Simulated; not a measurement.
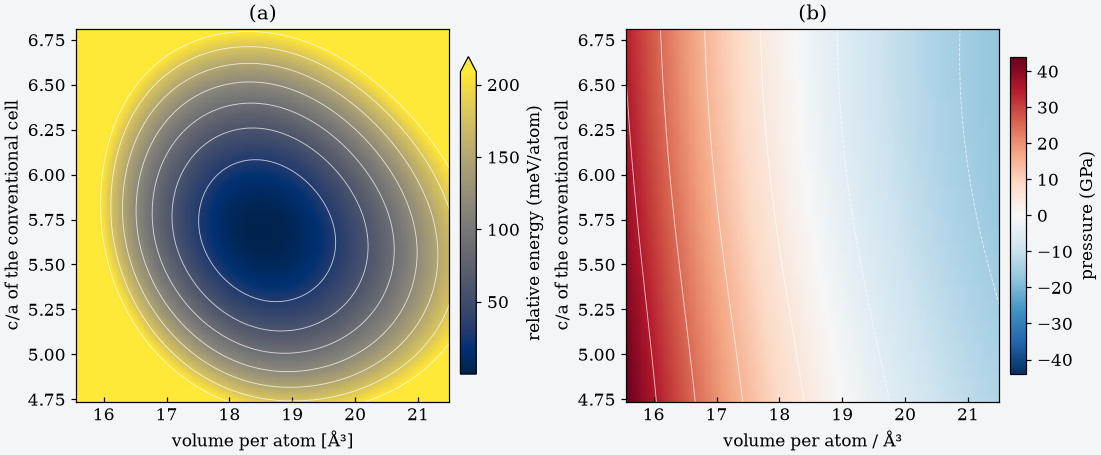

MoSe2 (R3m, No. 160; 3 atoms in the cell). The energy is mapped over volume and the cell's shape. Coordinates scanned: (1) volume per atom; (2) c/a of the conventional cell. Nothing is relaxed (fractional coordinates fixed). The scan uses a 5 × 5 grid. Points are written as (first, second). All energies are given in meV/atom relative to the lowest grid point. The band gap closes in part of the range. Method: DFT PBEsol+D3(BJ), scalar-relativistic, plane waves, PAW. Settings: cutoff 420 eV, k-mesh 12×12×12, gaussian smearing 0.05 eV, no spin polarisation.

Panel (a) is the energy; panel (b) is the computed pressure, in GPa.

Drawn: a smooth colour map with a few white contour lines, one colour for all values above the top of the scale. Between grid points the surface is interpolated.

### How does the pressure vary over the map, and what is it at the lowest grid point?

It runs from −17 GPa at (21.50 Å³, 6.81) to 44 GPa at (15.57 Å³, 4.73). At the lowest grid point, (18.53 Å³, 5.68), it is 0 GPa. The pressure is minus the slope of the energy with volume, so it vanishes at the true minimum, which need not be a grid point.

PAW datasets: the set soft_1.

Cost: the run behind this (3 atoms in its input) took 6 min (wall time) on one thread of Intel Xeon 6975P-C (Granite Rapids). Launch command: `dft run input.yaml --threads 1 --pin off --max-ram 2048MiB --backend cpu --events-out ev --progress --plain --runs-dir out`. The host was shared with other jobs. The program was a development build.
